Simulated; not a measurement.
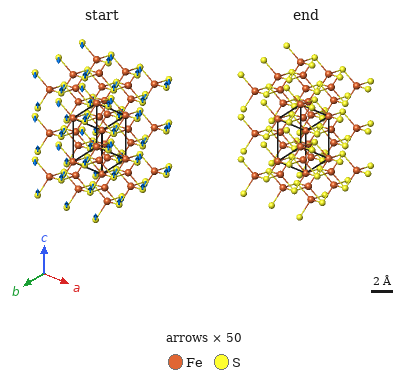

The structure of a crystal of FeS (set up in P4/nmm) (coarse preliminary run) before (left) and after (right) a relaxation, at one scale. The blue arrows give the displacements (the part carried along by the change of the cell is left out), 50 times their true length.

Style: ball-and-stick. Shown: the cell of the calculation, repeated 2 × 2 × 2 with one cell outlined, from a free direction.

Method: DFT PBE+D3(BJ), scalar-relativistic, plane waves, PAW.

The input:
```yaml
crystal:
  lattice:
    - [3.6802, 0.0, 0.0]
    - [0.0, 3.6802, 0.0]
    - [0.0, 0.0, 5.0307]
  atoms:
    - { symbol: Fe, position: [0.0, 0.0, 0.0] }
    - { symbol: Fe, position: [0.5, 0.5, 0.0] }
    - { symbol: S, position: [0.5, 0.0, 0.2523] }
    - { symbol: S, position: [0.0, 0.5, 0.7477] }
basis:
  ecutwfc: 420
kpoints:
  mp_grid: { grid: [6, 6, 4] }
hamiltonian:
  xc: pbe
  dispersion: d3bj
scf:
  occupations: { method: gaussian, width: 0.1 }
output:
  forces: true
  stress: true
  eigenvalues: true
relax:
  adjacent_minimum: "off"
  f_tol: 0.05
  max_steps: 80
  cell: { stress_tol: 0.5 }
```

Run as
```bash
dft run input.yaml --threads 1 --pin off --max-ram 2560MiB --backend cpu --events-out ev --progress --plain --runs-dir out
```

### Describe what moved and what it gained.

The energy falls by 70.4 meV per atom in 3 accepted moves (4 points after the start). Largest force component: 1.5 eV/Å at the start, 0.027 eV/Å at the end. The pressure goes from −12.02 to −0.06 GPa. The SCF was repeated once at an unchanged geometry on a basis and grid sized afresh for the cell, which shifted the energy by 0.4 meV per atom at most. The largest moves relative to the cell, 0.015 Å, are those of S3 and S4. S4 goes along +c. Fe stays in place. The volume changes by −9.1 %, with a = b 3.680 → 3.562 Å (−3.2 %), c 5.031 → 4.883 Å (−2.9 %). Among the contacts that change: Fe1–Fe2 2.602 → 2.519 Å, Fe1–S3 2.235 → 2.157 Å. The space group stays P4/nmm (No. 129).

Run time: the PBE+D3(BJ) cell relaxation behind this (4 atoms in its input) took 10 s of wall time on one thread of Intel Xeon 6975P-C (Granite Rapids). The host was shared with other jobs. The program was a development build.
